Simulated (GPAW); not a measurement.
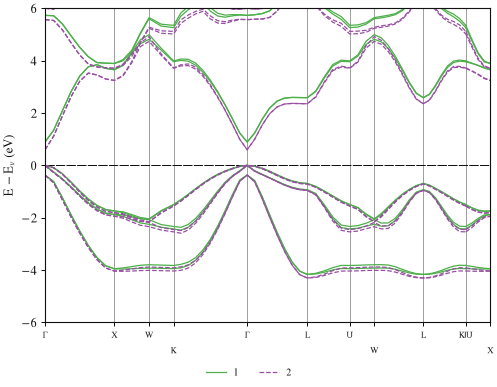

Band structures of zincblende CdSe, space group F-43m, 2 atoms in the primitive cell (cubic a = 6.141 Å), by two methods on the same cell. Each is counted from its own valence-band top.

Which curve is which? The methods: RPBE+SOC, OLYP+SOC.

1 is OLYP+SOC; 2 is RPBE+SOC. OLYP+SOC gives a gap of 0.89 eV along the path and RPBE+SOC gives a gap of 0.59 eV along the path.

Settings. OLYP+SOC: PAW data sets generated in the run's folder for this functional, spin-orbit coupling, no magnetisation, 6×6×6 k mesh, 600 eV cutoff, Fermi-Dirac smearing of 0.05 eV (GPAW 26.7.0). RPBE+SOC: the program's PAW data sets (release 1.2.1) made for this functional, spin-orbit coupling, no magnetisation, 6×6×6 k mesh, 600 eV cutoff, Fermi-Dirac smearing of 0.05 eV (GPAW 26.7.0).

Bands are joined in order of energy. Spin-orbit coupling was added after a scalar SCF, so levels and gaps hold it while energy, forces, pressure and moments don't. This program's spin-orbit splittings come out too wide for heavy elements. LDA, GGA and most meta-GGA functionals understate gaps. The usual form of CdSe is wurtzite, though both occur.

Wall time of the runs with 2 atoms in the input: RPBE band structure, 13 s on one thread of AMD EPYC 9R45 (Zen 5); OLYP band structure, 31 s on one thread of Intel Xeon Platinum 8488C (Sapphire Rapids). This isn't a like-for-like benchmark. The hosts were shared, so the times are rough.
